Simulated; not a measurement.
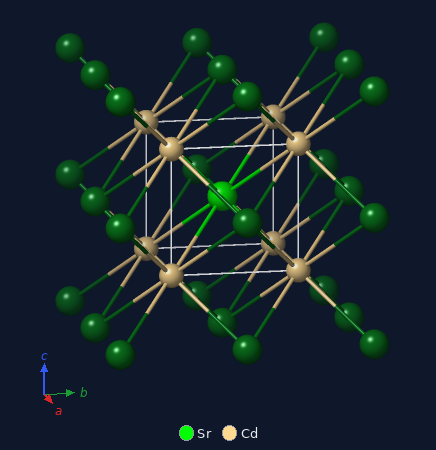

Ball-and-stick model, viewed slightly off an axis. Lines trace the edges of the conventional unit cell. Atoms outside the box are added where they are bonded to one inside, in fainter colours. Cell: a = 4.07 Å, b = 4.07 Å, c = 4.07 Å, α = 90.00°, β = 90.00°, γ = 90.00°.

The cell started as a structure as deposited in the Crystallography Open Database. Earlier steps of the study may have refined or changed the cell and positions. It was run through an electronic-structure code as a DFT input.

### What structure is drawn here?

Formula: SrCd. It belongs to space group Pm-3m (No. 221) and has a primitive cubic lattice. Among the common structure types it is caesium chloride (CsCl, B2) type. It has 2 atoms to the cell (1 Sr, 1 Cd). Sr bonds to eight Cd in a cubic arrangement at about 3.5 Å. The neighbours of Cd are eight Sr in a cubic arrangement at about 3.5 Å. The bonds build a three-dimensional framework.

The calculation used an electronic-structure code, DFT r2SCAN, scalar-relativistic, plane waves, PAW, with a cutoff energy of 500 eV, k-point mesh 10×10×10, Gaussian smearing of 0.1 eV, no spin polarisation.

### Does it come out as a metal, or with a gap?

No gap: in this calculation bands cross the Fermi level.

### How charged are the atoms, by the Bader scheme?

Sr +1.26 e; Cd -1.26 e.

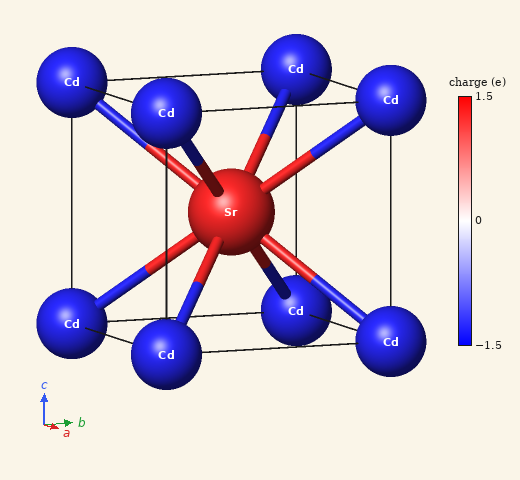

The atoms coloured by those charges. The run's cell of 2 atoms is drawn.

### Does the calculation find this structure at rest?

No. All forces vanish to within 0.01 eV/Å. The pressure is -0.5 GPa, so the cell would contract.

The r2SCAN single point behind this (2 atoms in its input) took 33 s of wall time on one thread of Arm Neoverse V1. Command: `dft run input.yaml --threads 1 --pin off --max-ram 2560MiB --backend cpu --events-out ev --progress --plain --runs-dir out`. The host was shared with other jobs. The program was a development build.
